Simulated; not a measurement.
```
CELL_PARAMETERS angstrom
4.46958 0.00000 0.00000
-2.23479 3.87077 0.00000
0.00000 0.00000 19.75957
ATOMIC_POSITIONS crystal
Mo 0.66667 0.33333 0.20243
Mo 0.33333 0.66667 0.24861
Mo 0.00000 0.00000 0.29478
Mo 0.66667 0.33333 0.33688
Mo 0.33333 0.66667 0.37797
Mo 0.00000 0.00000 0.41800
H 0.66667 0.22222 0.43068
```

Relaxed with some atoms or directions held in place (force components of up to 1.4 eV/Å remain); computed without spin polarisation; PAW files of the earlier set (soft_1).

The calculation used DFT PBE, scalar-relativistic, plane waves, PAW.

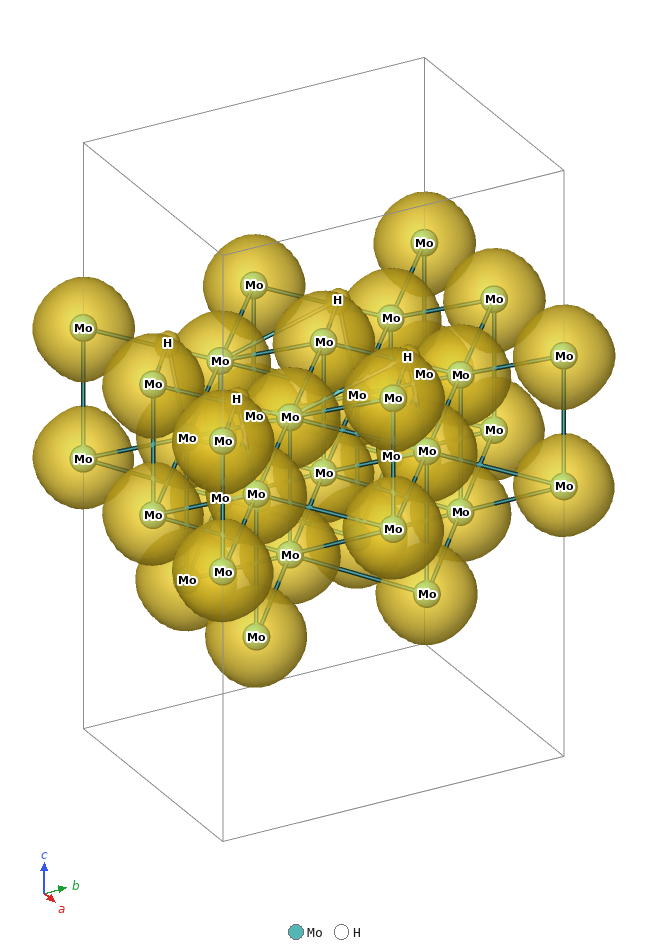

Mo6H (slab). Isosurface of the valence pseudo-density at 1 e/Å³ (yellow), seen slightly off an axis. Sticks mark near contacts.

The density is the valence pseudo-density of a PAW calculation; it isn't the true density close to the nuclei.

**How is the density connected at this value?**

At this value the density breaks into separate islands; it holds about 65 % of the electrons treated as valence (semicore included). It bridges none of the near contacts. It is pinched off along the shortest Mo–H (1.92 Å), Mo–Mo (2.43 Å), Mo–H (2.18 Å) and Mo–Mo (2.56 Å) contacts. On the grid the lowest density along these lines, outside the cores, is 0.46 e/Å³ (Mo–H, 1.92 Å), 0.71 e/Å³ (Mo–Mo, 2.43 Å), 0.31 e/Å³ (Mo–H, 2.18 Å) and 0.54 e/Å³ (Mo–Mo, 2.56 Å).

**Metal or insulator at this level of theory?**

It is metallic or semimetallic at this level of theory: no gap opens.

Cost: the PBE relaxation behind this (7 atoms in its input) took 93 s (wall time) on one thread of Intel Xeon 6975P-C (Granite Rapids), with a peak memory of 0.64 GiB. Launch command: `dft run input.yaml --threads 1 --pin off --max-ram 3072MiB --backend cpu --events-out ev --progress --plain --runs-dir out`. The host was shared, and the program was a development build.
